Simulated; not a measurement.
## Band-structure calculation of HfN

- system: HfN (Fm-3m, 2 atoms in the cell)
- method: DFT PBE, scalar-relativistic, plane waves, PAW, no spin polarisation

The structure derives from an entry of the Crystallography Open Database. Figures and captions count atoms from 1; the log counts them from 0 in places.

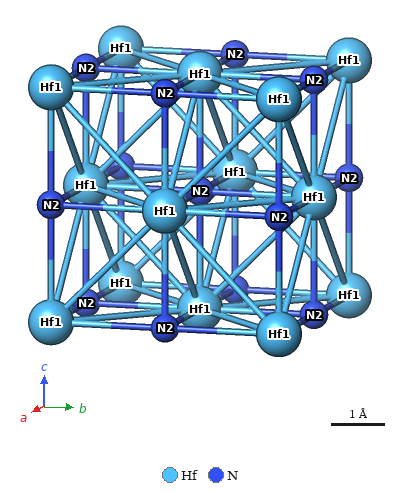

The input geometry (ball-and-stick view of the cell 4 times as large as that of the calculation, set on its symmetry axes, seen slightly off an axis; atoms are numbered from 1 in the order of the input). An atom can appear more than once, as a periodic image. Near neighbours in the periodic cell (some may lie outside the picture): Hf has 12 Hf at 3.22 Å and 6 N at 2.27 Å; N has 6 Hf at 2.27 Å.

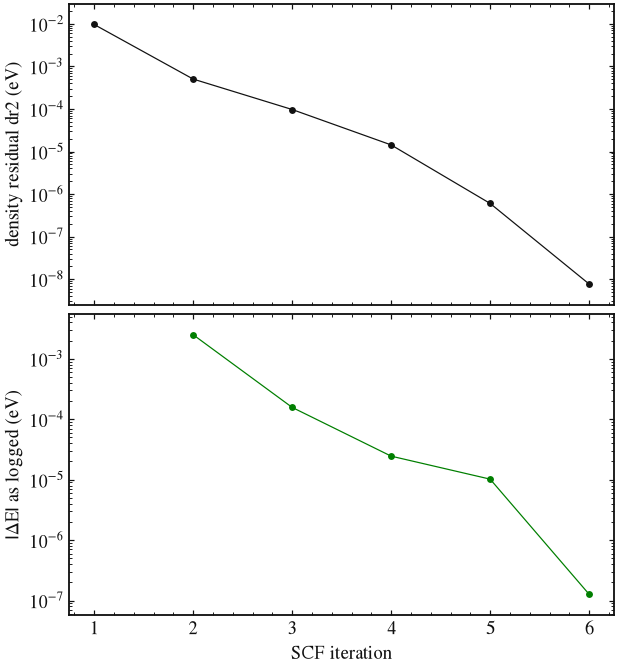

Convergence of the self-consistent field: density residual dr2 and size of the energy change against the SCF iteration. The residual falls at every step.

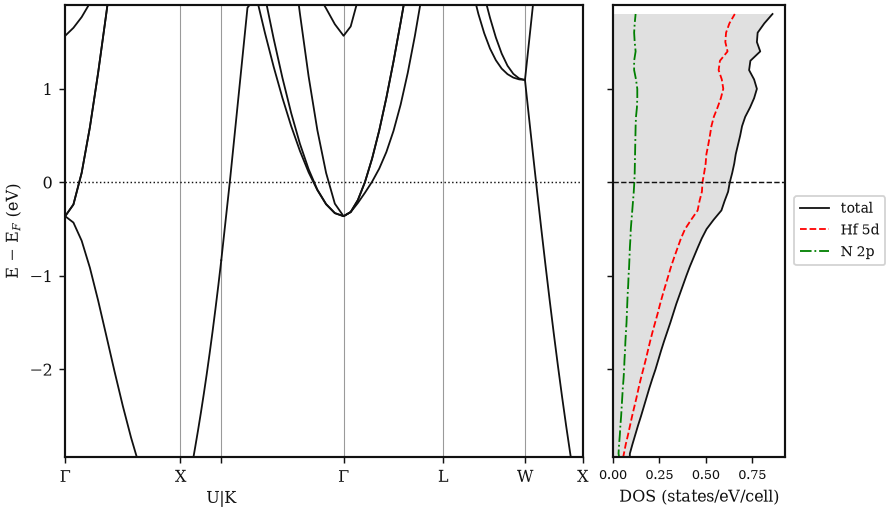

Band structure along Γ–X–U|K–Γ–L–W–X and density of states (projected on Löwdin-orthogonalised atomic shells), with energies from the Fermi level. Bands cross the Fermi level: a metal at this level of theory.

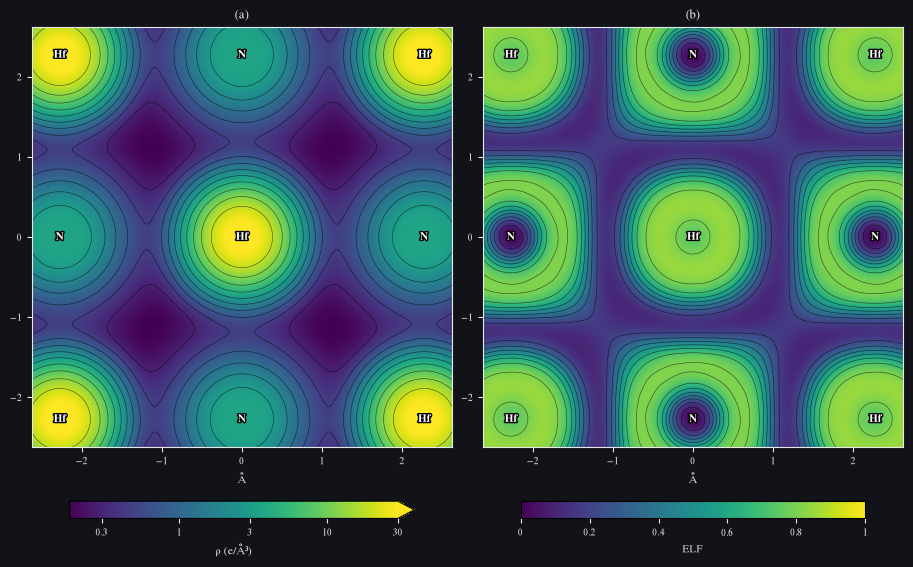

(a) valence electron density; (b) ELF on the (001) plane of the conventional cell. The section cuts through Hf and N sites. Hf–N (2.27 Å): the density is about 0.49 e/Å³ at the midpoint; the ELF is about 0.15 at the midpoint (a polar contact without a shared pair, in a metal). Hf–Hf (3.22 Å): the density is about 0.18 e/Å³ at the midpoint; the ELF is about 0.15 at the midpoint; no localised pair between them. Away from the nuclei the density in this plane falls to 0.18 e/Å³ at its lowest. The strong features right at Hf lie inside the PAW spheres (semicore, d or f shells) and say nothing about bonding. The fields are those of the smooth PAW valence density.

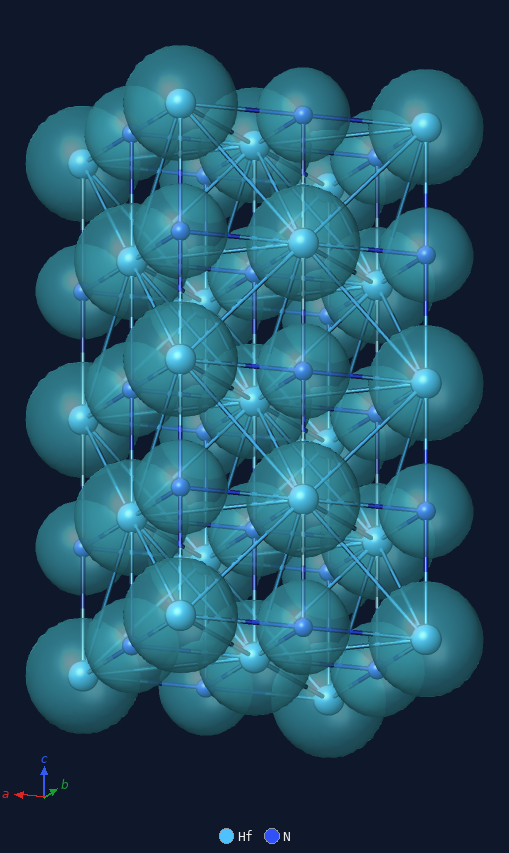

Isosurface of the valence pseudo-density at 0.8 e/Å³ (cyan), seen at an oblique angle. Sticks mark near contacts. The outline is the cell set on symmetry axes. At this value the density breaks into separate islands; it holds about 80 % of the electrons treated as valence (semicore included). It is pinched off along the Hf–N (2.27 Å) and Hf–Hf (3.22 Å) contacts. On the grid the lowest density along these lines, outside the cores, is 0.48 e/Å³ (Hf–N, 2.27 Å) and 0.18 e/Å³ (Hf–Hf, 3.22 Å).

The input that produced these results follows, with the program's output.

## Input
```yaml
crystal:
  lattice:
    - [0.0, 2.2738954488, 2.2738954488]
    - [2.2738954488, 0.0, 2.2738954488]
    - [2.2738954488, 2.2738954488, 0.0]
  atoms:
    - { symbol: Hf, position: [0.0, 0.0, 0.0] }
    - { symbol: "N", position: [0.5, 0.5, 0.5] }
basis:
  ecutwfc: 420
kpoints:
  mp_grid: { grid: [16, 16, 16] }
  band_path:
    path:
      - [[0.0, 0.0, 0.0], [0.5, 0.0, 0.5], [0.625, 0.25, 0.625]]
      - [[0.375, 0.375, 0.75], [0.0, 0.0, 0.0], [0.5, 0.5, 0.5], [0.5, 0.25, 0.75], [0.5, 0.0, 0.5]]
    npoints: 14
hamiltonian:
  xc: pbe
scf:
  occupations: { method: gaussian, width: 0.1 }
  n_extra_bands: 6
output:
  forces: true
  stress: true
  eigenvalues: true
  populations: true
  dos: { projected: true, de: 0.02, nscf_kmesh: { grid: [24, 24, 24] } }
  bader: true
  write_density: true
  write_potential: true
  elf: true
  volumetric_format: npy
```

Launched with:
```bash
dft run input.yaml --threads 1 --pin off --max-ram 2560MiB --backend cpu --events-out ev --progress --plain --runs-dir out
```

## The program's output
```
scf.n_extra_bands = 6 over 16 filled bands (N_el = 31.0): the run solves 22 bands
Engine: dft, aarch64-unknown-linux-gnu
Pseudopotentials: kind: paw
Pseudopotential: Hf, paw, valence charge 26, recommended cutoff 420 eV (normal), Hf.paw
Pseudopotential: N, paw, valence charge 5, recommended cutoff 420 eV (normal), N.paw
Functional definition: PBE
  parameter kappa = 0.804
  parameter beta = 0.06672455060314922
  exchange = pbe_x(kappa = kappa, mu = beta*pi^2/3)
  correlation = pbe_c(beta = beta)
Crystal: 2 atoms, lattice volume = 23.515 Å³
Basis set: ecut = 420 eV, 459 PW (Γ), exchange–correlation on 48×48×48 points (8 copies of the dense FFT grid, shifted against one another)
Bands: 22, of which v1, the nominal top of the filled ones, is band 16 counted from 1 (15 counted from 0)
Symmetry: 48 space group operations
Space group: Fm-3m (ITA 225), of the structure as read, at distance tolerance 2.9e-5 Å
k-points: 145 of 4096
Non-local potential: Hf, projectors of the file, l = 0: 3, l = 1: 2, l = 2: 2, l = 3: 3
Non-local potential: N, projectors of the file, l = 0: 2, l = 1: 2, l = 2: 1
PAW form: soft (Blöchl's): semilocal exchange-correlation on the pseudo side does not see the compensation charge
PAW one-centre angular grid: Hf, 590 points (default); XC on 64 Gauss nodes
PAW one-centre angular grid: N, 110 points (default); XC on 64 Gauss nodes
Initial density: superposition of atomic densities (neutral atoms: chi_scale 0, normalization atom), corrected by the library's trained network
Initial wavefunctions: pseudopotential atomic-orbital guess
Functional: x = pbe(κ = 0.804, μ = 0.2195149727645171), c = pbe(β = 0.06672455060314922)
SCF iter   1: F=—  HF=-16108.693476 eV  |F-HF|=—  |Δ(HF+E_count)|=         —  Δρ=5.75e-3  dr2=9.69e-3  ethr=1.77e-3  ⟨swp⟩=5.0  Hψ=14124  notcnv=0  defer=4
preconditioner: auto → Kerker (q_TF=auto, 2.857 Å⁻¹)  [metal: Δε(μ)=0.010 eV  Ē_g=20.710 eV  σ=0.100 eV  W_gap=0.06  n_scr=14 (ndim 8)  ℏωp=41.2 eV  f_vac=0.000  D(μ)=0.60/eV (n_scr^D=0)]
SCF iter   2: F=—  HF=-16108.690978 eV  |F-HF|=—  |Δ(HF+E_count)|=   2.50e-3  Δρ=1.41e-3  dr2=5.05e-4  ethr=3.13e-5  ⟨swp⟩=1.4  Hψ=4462  notcnv=0  defer=4
SCF iter   3: F=—  HF=-16108.690821 eV  |F-HF|=—  |Δ(HF+E_count)|=   1.57e-4  Δρ=7.69e-4  dr2=9.72e-5  ethr=1.63e-6  ⟨swp⟩=2.2  Hψ=4403  notcnv=0  defer=4
SCF iter   4: F=—  HF=-16108.690796 eV  |F-HF|=—  |Δ(HF+E_count)|=   2.45e-5  Δρ=3.78e-4  dr2=1.43e-5  ethr=3.14e-7  ⟨swp⟩=2.0  Hψ=5202  notcnv=0  defer=4
SCF iter   5: F=—  HF=-16108.690786 eV  |F-HF|=—  |Δ(HF+E_count)|=   1.02e-5  Δρ=7.78e-5  dr2=6.02e-7  ethr=4.61e-8  ⟨swp⟩=3.1  Hψ=6077  notcnv=0  defer=4
SCF iter   6: F=-16108.690786 eV  HF=-16108.690786 eV  |F-HF|=1.44e-8  |Δ(HF+E_count)|=   1.27e-7  Δρ=9.10e-6  dr2=7.68e-9  ethr=3.23e-10  ⟨swp⟩=12.0  Hψ=24501  notcnv=0
SCF 1 converged in 6 iterations: F = -16108.690786 eV  dr2 = 7.68e-9
  Residual-converged pass: ⟨swp⟩=1.0  Hψ=3776  notcnv=0  max |occ|·‖R‖ = 7.0e-9 eV (tolerance 1.0e-8 eV)  dr2=7.68e-9  dr2_onsite=2.13e-8  max |Δocc| = 9.4e-11
  greatest PAW one-centre occupation: 0.998 electrons in one spin orbital (limit 2), on the Hf atom at site 0 (counted from 0), in its partial waves of l = 0
NSCF: frozen V_eff on 86 k-points
NSCF: frozen V_eff on 413 k-points
SCF converged after 6 iterations
Free energy (F): -16108.690786 eV
Harris-Foulkes:  -16108.690786 eV  (|F-HF|=1.44e-8)
Internal energy: -16108.687741 eV  (E = F + TS)
E sigma→0 (E₀):  -16108.689263 eV
Entropy (-TS):   -0.003045 eV (-1.523 meV/atom)
Fermi energy:    23.424503 eV
--- Per-component energies (eV) ---
  E_band       = 166.624595
  E_kinetic    = 555.752554
  E_local      = -4775.398669  (includes V_loc(G=0)·N_el)
  E_nonlocal   = -1198.625497
  E_hartree    = 2262.148018
  E_xc         = -361.358554
  E_vxc        = -344.470398  (∫ρ·V_xc dr)
  E_paw        = -7054.434881  (= ΣΔE_a)
  E_vpaw       = 1405.072261  (= ΣTr[D̂ρ^β])
  E_aug_tail   = 0.000097  (compensation charges beyond the density's cutoff)
  E_ewald      = -5536.770808
  E_smearing   = -0.003045  (= −TS)
  E_closure    = -0.000000  (closes the sum)
  Σ components = -16108.690786   (vs F -16108.690786, Δ=0.00e0)
--- Forces (eV/Å), atoms counted from 1 ---
  atom   1  Hf    -0.00000000     0.00000000    -0.00000000
  atom   2  N      0.00000000    -0.00000000     0.00000000
  max |Σ_I F_I| component: 1.45e-29 eV/Å
--- Stress (GPa, compression-positive) ---
        0.003075       0.000000       0.000000
        0.000000       0.003075      -0.000000
        0.000000      -0.000000       0.003075
  P = ⅓ Tr σ = 0.0031 GPa (0.031 kbar)
--- Band table (eV; the first three rows and the last of 145) ---
  k-point 0: bands = ["-39.3857", "-7.7983", "-7.7983", "-7.7983", "6.0060", "10.6720", "10.6720", "10.6720", "10.7012", "10.7946", "10.7946", "10.7946", "20.4892", "20.4892", "20.4892", "23.0624", "23.0624", "23.0624", "24.9916", "25.3252", "25.3252", "32.9040"]
  k-point 1: bands = ["-39.3836", "-7.8355", "-7.8014", "-7.8014", "6.0906", "10.6729", "10.6750", "10.6750", "10.7030", "10.7920", "10.7920", "10.7947", "20.0797", "20.2534", "20.2534", "23.1774", "23.1961", "23.1961", "25.2877", "25.6231", "25.6231", "33.1965"]
  k-point 2: bands = ["-39.3776", "-7.9399", "-7.8103", "-7.8103", "6.3332", "10.6769", "10.6840", "10.6840", "10.7085", "10.7846", "10.7846", "10.7950", "19.1721", "19.7072", "19.7072", "23.3713", "23.5463", "23.5463", "26.0348", "26.3969", "26.3969", "34.0140"]
  k-point 144: bands = ["-39.3117", "-8.3162", "-8.3162", "-8.1202", "7.6159", "10.7196", "10.7296", "10.7296", "10.7511", "10.7511", "10.7737", "10.8146", "17.3536", "17.9539", "17.9539", "24.5196", "24.5196", "28.7431", "28.7913", "29.3968", "33.5751", "35.6377"]
--- Löwdin populations: 2 sites ---
  site symbol       q [e]
     0     Hf     25.2653
     1      N      5.6786
  spilling = 0.001808 (of n_electrons = 31.000000)
--- Bader charges: 2 sites ---
  site symbol  charge [e]  shift [e]
     0     Hf      1.9375     0.0022
     1      N     -1.9375     0.0022
  estimated error of the sums over rays = 6.2e-4 e
```

## File populations.tsv
```
# site	symbol	l	j	q
# orbitals = lowdin
# n_electrons = 31.000000
# spilling = 0.001808
0	Hf	0_5S	-	1.952219
0	Hf	0_6S	-	0.440066
0	Hf	1_5P	-	5.981976
0	Hf	2_5D	-	2.897827
0	Hf	3_4F	-	13.993258
1	N	0_2S	-	1.456535
1	N	1_2P	-	4.222079
```

## Results in brief

```csv
quantity,value
outcome,converged
space group (tolerance 0.01 Å),Fm-3m (225)
electrons treated,31
free energy,−16108.6908 eV
Fermi energy,23.425 eV
gap on the k-point mesh,none (metallic)
pressure,0.00 GPa
largest force (length of the vector),under 0.001 eV/Å
hardware,"1 thread of Arm Neoverse V2, 24 GiB of memory available, shared host"
wall time,18 s
peak memory,0.38 GiB
```

## Notes

Spin–orbit coupling is left out, which matters for Hf. The cell holds an odd number of electrons but the run has no spin polarisation.
